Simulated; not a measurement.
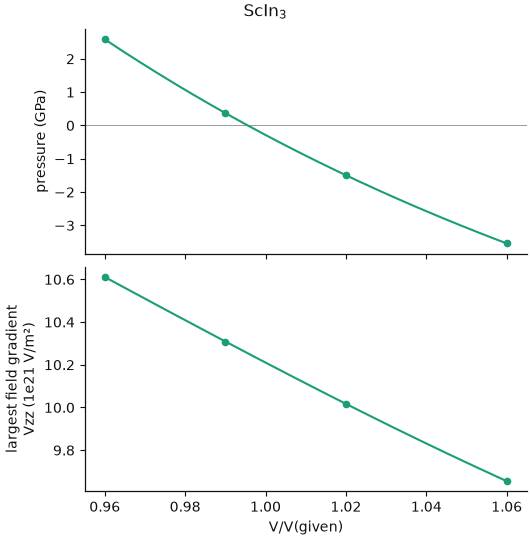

The picture above shows the pressure and largest field gradient Vzz against V/V(given) for ScIn₃, space group Pm-3m (No. 221).

Cell as given: a = 4.460 Å, b = 4.460 Å, c = 4.460 Å, α = 90.00°, β = 90.00°, γ = 90.00°; 4 atoms.

Computed with an electronic-structure code: periodic Kohn-Sham DFT of a crystal at fixed atoms, scaled to the stated factor times the given cell; pressure positive in compression. Level: PBEsol.

```
       setting             value
        method  all-electron PAW
    relativity            scalar
        k mesh             8×8×8
   occupations       Fermi–Dirac
smearing width           0.08 eV
       nucleus          Gaussian
```

V(given) is 22.18 Å³/atom.

Tabulate the plotted points.

```csv
V/V(given),pressure (GPa),largest field gradient Vzz (1e21 V/m²)
0.96,2.584,10.611
0.99,0.371,10.309
1.02,-1.495,10.017
1.06,-3.541,9.655
```

Note: field gradient without spin-orbit coupling on heavy atoms; no gap: field gradients move with the k mesh.

Cost: 4 timed runs behind this (inputs of 4 atoms) needed 12 to 14 s of wall time each, on one thread of Intel Xeon Platinum 8488C (Sapphire Rapids). The hosts were shared with other jobs. The program was a development build.
